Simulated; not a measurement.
## Single-point calculation, with input and output: Ta₂₇SN₂₆ (part 2 of 3)

Continued. System: Ta₂₇SN₂₆ (defect cell, 54 atoms in the cell). Method: DFT PBE, scalar-relativistic, plane waves, PAW, spin-polarised; cutoff 420 eV, 3×3×2 k-mesh, Gaussian smearing of 0.05 eV, collinear spins. The structure derives from an entry of the Crystallography Open Database.

Output, continued
```
--- Forces (eV/Å), atoms counted from 1 ---
  atom   1  Ta     0.00033588     0.00025222     0.00108711
  atom   2  Ta    -0.00277017     0.00246617     0.00082564
  atom   3  Ta     0.00004740    -0.00033171    -0.00168245
  atom   4  Ta    -0.00201527    -0.00082118     0.00062595
  atom   5  Ta     0.00008596    -0.00112672     0.00087688
  atom   6  Ta    -0.00109019    -0.00037906    -0.00140857
  atom   7  Ta     0.00761702    -0.00130038     0.00463838
  atom   8  Ta     0.00027672     0.00274064     0.00000670
  atom   9  Ta     0.00716226    -0.00133365    -0.00567200
  atom  10  Ta     0.00704915     0.00007907     0.00392820
  atom  11  Ta     0.00070396    -0.00313756    -0.00013778
  atom  12  Ta     0.00716063     0.00050381    -0.00418034
  atom  13  Ta    -0.00086240    -0.00030988     0.00159814
  atom  14  Ta    -0.00382270    -0.00259924     0.00029716
  atom  15  Ta    -0.00076304     0.00029430    -0.00184996
  atom  16  Ta    -0.00216722     0.00158056     0.00161756
  atom  17  Ta     0.00045679     0.00098778     0.00085383
  atom  18  Ta    -0.00087087     0.00094832    -0.00214315
  atom  19  Ta    -0.00001326     0.00100913    -0.00130995
  atom  20  Ta    -0.00018675     0.00011852    -0.00769854
  atom  21  Ta    -0.00157969     0.00025954     0.00620930
  atom  22  Ta     0.00187588    -0.00026088     0.00054795
  atom  23  Ta    -0.00155980     0.00039508     0.00256365
  atom  24  Ta    -0.00095917    -0.00007558    -0.00190370
  atom  25  Ta     0.00290099     0.00017283     0.00060432
  atom  26  Ta    -0.00130441     0.00007247     0.00151018
  atom  27  Ta    -0.00047645     0.00037030    -0.00132278
  atom  28  S     -0.00670601    -0.00046963     0.00245676
  atom  29  N     -0.00252191     0.00021536    -0.00194325
  atom  30  N     -0.00222035    -0.00035052     0.00151864
  atom  31  N      0.00497606     0.00006030    -0.00000080
  atom  32  N     -0.00165357    -0.00039592    -0.00150980
  atom  33  N     -0.00155569    -0.00011940     0.00156976
  atom  34  N      0.00393134     0.00032907    -0.00032682
  atom  35  N      0.00130393    -0.00001036    -0.00112321
  atom  36  N      0.00082674     0.00023584     0.00059903
  atom  37  N     -0.00124218    -0.00224282    -0.00034281
  atom  38  N      0.00144214     0.00062288    -0.00130552
  atom  39  N      0.00125869     0.00095083     0.00056136
  atom  40  N     -0.00637955    -0.00271827     0.00016767
  atom  41  N     -0.00127279     0.00045220     0.00229788
  atom  42  N     -0.00103907     0.00100347    -0.00202609
  atom  43  N     -0.00324365    -0.00164064     0.00033926
  atom  44  N      0.00141675     0.00131897    -0.00182707
  atom  45  N      0.00164501     0.00127380     0.00230006
  atom  46  N     -0.00596181     0.00185618     0.00022047
  atom  47  N     -0.00110264    -0.00072770     0.00203010
  atom  48  N     -0.00120758    -0.00069907    -0.00196113
  atom  49  N     -0.00229157     0.00200802     0.00021562
  atom  50  N      0.00215408    -0.00082290    -0.00200217
  atom  51  N      0.00231384    -0.00145337     0.00234718
  atom  52  N     -0.00082076     0.00199754    -0.00017138
  atom  53  N      0.00145625    -0.00037755    -0.00108667
  atom  54  N      0.00127431    -0.00087493     0.00052127
  max |Σ_I F_I| component: 1.13e-5 eV/Å
--- Band table (eV; the first three rows and the last of 20) ---
  k-point 0 ↑: bands = ["-49.4391", "-49.4216", "-49.4127", "-49.3959", "-49.3957", "-49.3813", "-49.3786", "-49.3672", "-49.3635", "-49.3609", ... 89 levels left out ..., "-15.3439", "-15.3256", "-15.3077", "-15.3075", "-15.2980", "-15.1933", "-14.8294", "-14.8065", "-14.7428", "1.4892", "2.9038", "2.9447", "2.9573", "2.9673", "3.1034", "3.1514", "3.4031", "3.4043", "3.4547", "3.4847", "3.6923", "3.6962", "3.7077", "3.7134", "3.7420", "3.7658", "3.7675", "3.7750", "3.7959",
      "3.8031", "3.8525", "3.8704", "3.8871", "4.0446", "4.2514", "4.2575", "10.4074", "11.2513", "11.2959", "11.4388", "11.5585", "11.6314", "11.6449", "11.6553", "11.6802", "11.6910", "11.7322", "11.7409", "11.7546", "11.7703", "11.8131", "11.8377", "11.8791", "11.9617", "12.0019", "12.0460", "12.0716", "12.1211", "12.1546", "12.1584", "12.1702", "12.8578", "12.8604", "12.9469", "13.0141", "13.0264", "13.0875", "13.0906", "13.0957",
      "13.0979", "13.1389", "13.1468", "13.2028", "13.2102", "13.2750", "13.3268", "13.3779", "13.3914", "13.6959", "13.7913", "13.8168", "13.8289", "13.8454", "13.8840", "13.9567", "13.9966", "14.0110", "14.0879", "14.0980", "14.2569", "14.6013", "14.7175", "14.7628", "14.7675", "14.7766", "14.7851", "14.8302", "14.8366", "14.8536", "14.9261", "14.9311", "14.9651", "15.0227", "15.0474", "15.0663", "15.1108", "15.1529", "15.1820", "15.2274",
      "15.2474", "15.2857", "15.3364", "15.3502", "15.4838", "15.6700", "15.7964", "15.8765", "16.2071", "16.2747", "16.5264", "17.1288", "17.3157", "17.3527", "17.3639", "17.3684", "17.5076", "17.5614", "17.5635", "17.7973", "17.8447", "17.8841", "17.9026", "17.9163", "17.9306", "17.9533", "17.9894", "17.9911", "18.0426", "18.0562", "18.1592", "18.2249", "18.9723", "18.9728", "20.0025", "20.1602", "20.2940", "20.4585", "20.9957", "21.0511",
      "21.1046", "21.1574", "21.2473", "21.2750", "21.3276", "21.3284", "21.4171", "21.4465", "21.4702", "21.4744", "21.4837", "21.5498", "21.5591", "21.6114", "21.6267", "21.6317", "21.6453", "21.7455", "21.7613", "21.8271", "21.8723", "21.9163", "21.9238", "22.0189", "22.0950", "22.1048", "22.1346", "22.1469", "22.1661", "22.1938", "22.2079", "22.2514", "22.2520", "22.3327", "22.3622", "22.5120", "22.5786", "22.6286", "22.6527", "22.6729",
      "22.7431", "22.7482", "22.7671", "22.9140", "22.9413", "22.9947", "23.0098", "23.0123", "23.0363", "23.0943", "23.1087"]
  k-point 1 ↑: bands = ["-49.4351", "-49.4189", "-49.4177", "-49.4015", "-49.3882", "-49.3816", "-49.3728", "-49.3727", "-49.3680", "-49.3643", ... 89 levels left out ..., "-15.4323", "-15.3548", "-15.3470", "-15.0260", "-15.0241", "-15.0132", "-14.9758", "-14.9449", "-14.8273", "1.9759", "2.0184", "3.1847", "3.1894", "3.2050", "3.2085", "3.2196", "3.2224", "3.2552", "3.2730", "3.3102", "3.3457", "3.5665", "3.6363", "3.6903", "3.7606", "3.7771", "3.7835", "3.8223", "3.9575",
      "3.9613", "3.9981", "4.0451", "4.0685", "4.1220", "4.1393", "4.2096", "10.7659", "11.1571", "11.3408", "11.3802", "11.4178", "11.4932", "11.6519", "11.6537", "11.6730", "11.6923", "11.7118", "11.7429", "11.7491", "11.7626", "11.7651", "11.7888", "11.7905", "11.8482", "11.8594", "11.9546", "12.0005", "12.4836", "12.4945", "12.5343", "12.5523", "12.5850", "12.6513", "12.7495", "12.7524", "12.8177", "12.8359", "12.8671", "12.9579",
      "12.9616", "13.0669", "13.2251", "13.3221", "13.5678", "13.6262", "13.7327", "13.7485", "13.7917", "13.8069", "13.8208", "13.8558", "13.8706", "13.8791", "13.8837", "13.9767", "13.9855", "14.0135", "14.0587", "14.1472", "14.1734", "14.2358", "14.4158", "14.5189", "14.5386", "14.6323", "14.6419", "14.6691", "14.7034", "14.8033", "14.8621", "14.8660", "14.9749", "14.9787", "15.0051", "15.0120", "15.0312", "15.0605", "15.0747", "15.0948",
      "15.1694", "15.3262", "15.5077", "15.5167", "15.7299", "15.7974", "15.9191", "15.9894", "16.8736", "17.0063", "17.0690", "17.1073", "17.1121", "17.1357", "17.2417", "17.3128", "17.3997", "17.4037", "17.5578", "17.5671", "17.6635", "17.8223", "17.8468", "17.8868", "17.8978", "17.9043", "17.9401", "18.0515", "18.1036", "18.1913", "18.2202", "18.2257", "18.2483", "18.4416", "19.0621", "19.2019", "20.7600", "20.8626", "20.9245", "20.9537",
      "20.9727", "21.1162", "21.1666", "21.1861", "21.2512", "21.2713", "21.3037", "21.3223", "21.3472", "21.3699", "21.3746", "21.4502", "21.4517", "21.6553", "21.6974", "21.7251", "21.7791", "21.7947", "21.8036", "21.8773", "21.8859", "21.9014", "21.9273", "21.9386", "22.0724", "22.1009", "22.2314", "22.2543", "22.3133", "22.4125", "22.4336", "22.4343", "22.4418", "22.4838", "22.5511", "22.6180", "22.6240", "22.7336", "22.7835", "22.8098",
      "22.8194", "22.8567", "22.8568", "22.8950", "22.9581", "22.9841", "23.0688", "23.1353", "23.1384", "23.1847", "23.1949"]
  k-point 2 ↑: bands = ["-49.4386", "-49.4224", "-49.4124", "-49.3962", "-49.3946", "-49.3847", "-49.3745", "-49.3698", "-49.3630", "-49.3607", ... 89 levels left out ..., "-15.3398", "-15.3234", "-15.3052", "-15.3045", "-15.2968", "-15.1913", "-14.8293", "-14.8065", "-14.7428", "1.7281", "2.3333", "2.6726", "3.0665", "3.1854", "3.2223", "3.3533", "3.3595", "3.3752", "3.4332", "3.4662", "3.6912", "3.6999", "3.7177", "3.7192", "3.7432", "3.7440", "3.7692", "3.7798", "3.8068",
      "3.8135", "3.8715", "3.9735", "4.0009", "4.0405", "4.1270", "4.2090", "10.6269", "10.9666", "11.1276", "11.2601", "11.2757", "11.3709", "11.4173", "11.4927", "11.5059", "11.6043", "11.6372", "11.7282", "11.8219", "11.9481", "11.9665", "12.0253", "12.1558", "12.1789", "12.2335", "12.2854", "12.3106", "12.3392", "12.3487", "12.4755", "12.5277", "12.5815", "12.6171", "12.6416", "12.7860", "12.8464", "12.9347", "12.9617", "12.9898",
      "12.9984", "13.1235", "13.1598", "13.2330", "13.3223", "13.3550", "13.4639", "13.5130", "13.5738", "13.7568", "13.7778", "13.8538", "13.8567", "13.8691", "13.9278", "13.9811", "13.9839", "14.0082", "14.0946", "14.1256", "14.1410", "14.2527", "14.2611", "14.5241", "14.5924", "14.6388", "14.6415", "14.7840", "14.8202", "14.9087", "15.0177", "15.0180", "15.0751", "15.1006", "15.1774", "15.2056", "15.2196", "15.2495", "15.2565", "15.4014",
      "15.4190", "15.4776", "15.5039", "15.6490", "15.6547", "15.7451", "15.8931", "15.9399", "16.0511", "16.1443", "16.1815", "16.9087", "17.0861", "17.1595", "17.2274", "17.3075", "17.4284", "17.4473", "17.5096", "17.5212", "17.5731", "17.6994", "17.7222", "17.8601", "17.8870", "17.9522", "18.0355", "18.1356", "18.6708", "18.7336", "18.8408", "18.9261", "18.9394", "19.6975", "19.7898", "20.1565", "20.5115", "20.6408", "20.6733", "20.7510",
      "20.8362", "20.8499", "20.8520", "20.9027", "20.9671", "21.0057", "21.0354", "21.0528", "21.0687", "21.1497", "21.2419", "21.3167", "21.3271", "21.3643", "21.4427", "21.5838", "21.6809", "21.7996", "21.8249", "21.8372", "21.9354", "21.9362", "21.9818", "22.0220", "22.0392", "22.0923", "22.1760", "22.2360", "22.2736", "22.3082", "22.3391", "22.3492", "22.4264", "22.4376", "22.4662", "22.5046", "22.5255", "22.7133", "22.7346", "22.7967",
      "22.8384", "22.8729", "22.9258", "22.9382", "22.9859", "22.9875", "23.0494", "23.0894", "23.1121", "23.1977", "23.2580"]
  k-point 9 ↓: bands = ["-49.4348", "-49.4183", "-49.4181", "-49.4021", "-49.3879", "-49.3822", "-49.3754", "-49.3728", "-49.3673", "-49.3622", ... 89 levels left out ..., "-15.4279", "-15.3558", "-15.3547", "-15.0253", "-15.0236", "-15.0126", "-14.9753", "-14.9445", "-14.8269", "2.1790", "2.2188", "2.6983", "2.7267", "3.0012", "3.0101", "3.2808", "3.3094", "3.3215", "3.3861", "3.5441", "3.5456", "3.5861", "3.6361", "3.7899", "3.8080", "3.8571", "3.8876", "3.9054", "3.9396",
      "3.9453", "3.9667", "3.9761", "4.0532", "4.0835", "4.0993", "4.2163", "10.8215", "11.0949", "11.1490", "11.1723", "11.2060", "11.2616", "11.4174", "11.4475", "11.4599", "11.5628", "11.5834", "11.8945", "11.9655", "12.0196", "12.0226", "12.0505", "12.1026", "12.1098", "12.1596", "12.2016", "12.2457", "12.2729", "12.3339", "12.3458", "12.3902", "12.5754", "12.5800", "12.6066", "12.6504", "12.8656", "12.8709", "12.9427", "12.9581",
      "13.3212", "13.3982", "13.4221", "13.4672", "13.4871", "13.5546", "13.6134", "13.6534", "13.7386", "13.7400", "13.7664", "13.7794", "13.8670", "13.8857", "13.9392", "13.9689", "14.0025", "14.0072", "14.0497", "14.0896", "14.1014", "14.1249", "14.1493", "14.2068", "14.2266", "14.3251", "14.4401", "14.7083", "14.7088", "14.7201", "14.8455", "14.8622", "14.8714", "14.9158", "15.1545", "15.1578", "15.2018", "15.4210", "15.4597", "15.4968",
      "15.5290", "15.5802", "15.6018", "15.6624", "15.7091", "15.7287", "15.7797", "16.0216", "16.6207", "16.7428", "16.9397", "17.0153", "17.0767", "17.0994", "17.1403", "17.1903", "17.3530", "17.3970", "17.5572", "17.7129", "17.7736", "17.7888", "17.8747", "17.8767", "17.8981", "17.9694", "18.0225", "18.0349", "18.0478", "18.0659", "18.2104", "18.3106", "18.5186", "18.7631", "19.6268", "19.8648", "20.3934", "20.4888", "20.5650", "20.5752",
      "20.6678", "20.6917", "20.8860", "20.9276", "20.9756", "21.0270", "21.0285", "21.1076", "21.2600", "21.2706", "21.4415", "21.4746", "21.4987", "21.5343", "21.5899", "21.6221", "21.6305", "21.7223", "21.7313", "21.8331", "21.8563", "21.9192", "21.9280", "21.9757", "22.0879", "22.1576", "22.1745", "22.1918", "22.2082", "22.3178", "22.3492", "22.3791", "22.3880", "22.4769", "22.5410", "22.6358", "22.6902", "22.7582", "22.8416", "22.9076",
      "22.9141", "22.9676", "23.0194", "23.1182", "23.1665", "23.1932", "23.2033", "23.2351", "23.2711", "23.2943", "23.3775"]
--- Löwdin populations: 54 sites ---
  site symbol       q [e]    m [muB]
     0     Ta     12.1424    -0.0000
     1     Ta     12.1409    -0.0000
     2     Ta     12.1423    -0.0000
     3     Ta     12.1551    -0.0000
     4     Ta     12.1353    -0.0000
     5     Ta     12.1551    -0.0000
     6     Ta     12.2721     0.0000
     7     Ta     12.1504    -0.0000
     8     Ta     12.2722     0.0000
     9     Ta     12.2721     0.0000
    10     Ta     12.1504    -0.0000
    11     Ta     12.2722     0.0000
    12     Ta     12.1424     0.0000
    13     Ta     12.1409    -0.0000
    14     Ta     12.1423     0.0000
    15     Ta     12.1551    -0.0000
    16     Ta     12.1353    -0.0000
    17     Ta     12.1551    -0.0000
    18     Ta     12.5905    -0.0000
    19     Ta     12.3776     0.0000
    20     Ta     12.3775     0.0000
    21     Ta     12.3885    -0.0000
    22     Ta     12.3953     0.0000
    23     Ta     12.3953     0.0000
    24     Ta     12.3773    -0.0000
    25     Ta     12.3992     0.0000
    26     Ta     12.3992     0.0000
    27      S      5.8140    -0.0000
    28      N      5.6955    -0.0000
    29      N      5.6955    -0.0000
    30      N      5.6782     0.0000
    31      N      5.6789    -0.0000
    32      N      5.6789    -0.0000
    33      N      5.6885     0.0000
    34      N      5.6839    -0.0000
    35      N      5.6839    -0.0000
    36      N      5.6868    -0.0000
    37      N      5.6759    -0.0000
    38      N      5.6759    -0.0000
    39      N      5.6762     0.0000
    40      N      5.6849    -0.0000
    41      N      5.6849    -0.0000
    42      N      5.6836    -0.0000
    43      N      5.6719    -0.0000
    44      N      5.6719    -0.0000
    45      N      5.6762     0.0000
    46      N      5.6849    -0.0000
    47      N      5.6849    -0.0000
    48      N      5.6836    -0.0000
    49      N      5.6719    -0.0000
    50      N      5.6719    -0.0000
    51      N      5.6868    -0.0000
    52      N      5.6759    -0.0000
    53      N      5.6759    -0.0000
  spilling = 0.005434 (of n_electrons = 487.000000)
--- Bader charges: 54 sites ---
  site symbol  charge [e]  shift [e]    m [muB]
     0     Ta      1.8614     0.0001     0.0000
     1     Ta      1.8735     0.0004     0.0000
     2     Ta      1.8615     0.0001     0.0000
     3     Ta      1.8595     0.0002     0.0000
     4     Ta      1.8945     0.0005     0.0000
     5     Ta      1.8596     0.0002     0.0000
     6     Ta      1.7789     0.0004     0.0000
     7     Ta      1.8521     0.0001     0.0000
     8     Ta      1.7789     0.0004     0.0000
     9     Ta      1.7789     0.0004     0.0000
    10     Ta      1.8521     0.0001     0.0000
    11     Ta      1.7789     0.0004     0.0000
    12     Ta      1.8614     0.0001     0.0000
    13     Ta      1.8735     0.0004     0.0000
    14     Ta      1.8614     0.0001     0.0000
    15     Ta      1.8596     0.0002     0.0000
    16     Ta      1.8944     0.0005     0.0000
    17     Ta      1.8596     0.0002     0.0000
    18     Ta      1.1159     0.0027     0.0000
    19     Ta      1.3059     0.0025     0.0000
    20     Ta      1.3060     0.0025     0.0000
    21     Ta      1.2693     0.0023     0.0000
    22     Ta      1.2414     0.0026     0.0000
    23     Ta      1.2414     0.0026     0.0000
    24     Ta      1.3412     0.0030     0.0000
    25     Ta      1.2521     0.0026     0.0000
    26     Ta      1.2521     0.0026     0.0000
    27      S     -1.2960     0.0027     0.0000
    28      N     -1.6531     0.0005     0.0000
    29      N     -1.6531     0.0005     0.0000
    30      N     -1.6548     0.0010     0.0000
    31      N     -1.6639     0.0011     0.0000
    32      N     -1.6639     0.0011     0.0000
    33      N     -1.6725     0.0007     0.0000
    34      N     -1.6657     0.0010     0.0000
    35      N     -1.6656     0.0010     0.0000
    36      N     -1.6532     0.0009     0.0000
    37      N     -1.6701     0.0013     0.0000
    38      N     -1.6701     0.0013     0.0000
    39      N     -1.6746     0.0017     0.0000
    40      N     -1.6660     0.0009     0.0000
    41      N     -1.6660     0.0009     0.0000
    42      N     -1.6573     0.0008     0.0000
    43      N     -1.6654     0.0013     0.0000
    44      N     -1.6654     0.0013     0.0000
    45      N     -1.6747     0.0017     0.0000
    46      N     -1.6660     0.0009     0.0000
    47      N     -1.6659     0.0009     0.0000
    48      N     -1.6573     0.0008     0.0000
    49      N     -1.6654     0.0013     0.0000
    50      N     -1.6654     0.0013     0.0000
    51      N     -1.6533     0.0009     0.0000
    52      N     -1.6701     0.0013     0.0000
    53      N     -1.6701     0.0013     0.0000
  estimated error of the sums over rays = 9.5e-4 e
```

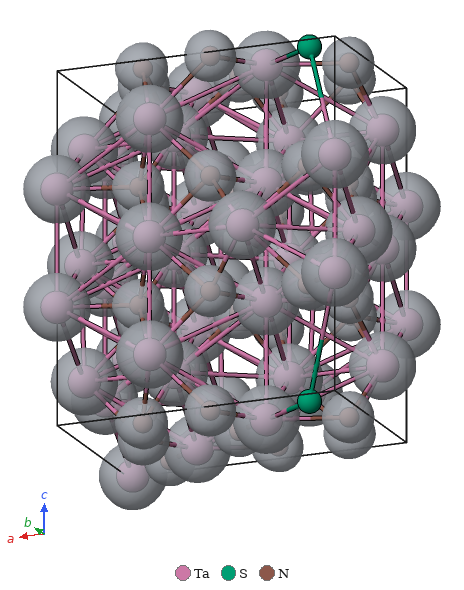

**Figure 1.** Isosurface of the valence electron density at 1.5 e/Å³ (grey), seen at an oblique angle. Sticks mark near contacts. The outline is the calculation cell. At this value the density breaks into separate islands; it holds about 55 % of the electrons treated as valence (semicore included). It is pinched off along the Ta–N (2.00 Å), Ta–S (2.22 Å), Ta–Ta (2.85 Å) and Ta–N (2.04 Å) contacts. On the grid the lowest density along these lines, outside the cores, is 0.93 e/Å³ (Ta–N, 2.00 Å), 0.85 e/Å³ (Ta–S, 2.22 Å), 0.33 e/Å³ (Ta–Ta, 2.85 Å) and 0.85 e/Å³ (Ta–N, 2.04 Å). In a PAW calculation such maps are meaningful between the atoms, not at the nuclei.

The run behind this (54 atoms in its input) took 5.3 min of wall time on 8 threads of Arm Neoverse V1, with a peak memory of 7.7 GiB. Launch command: `dft run input.yaml --threads 8 --pin off --max-ram 16384MiB --backend cpu --events-out ev --progress --plain --runs-dir out`. The host was shared, so the time is rough. The program was a development build.
